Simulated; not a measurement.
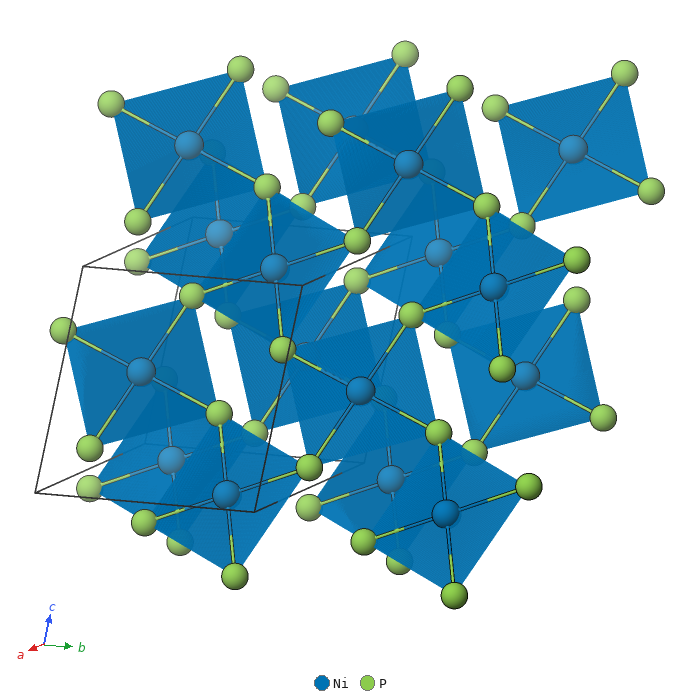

Polyhedra are drawn about Ni (bonds: Ni–P below 2.5 Å); other atoms are plain spheres.

NiP2 (space group C2/c, No. 15): the input geometry of an electronic-structure calculation (not necessarily at equilibrium).

Sharing among the drawn polyhedra:

```csv
site,polyhedron,corner-sharing neighbours,edge-sharing,face-sharing,bond (Å)
Ni,NiP4 square,4,0,0,2.21
```

They form layers of corner-sharing squares parallel to (100).

Run time: the run behind this (6 atoms in its input) took 28 s of wall time on 2 threads (processor not recorded). The program was a development build.
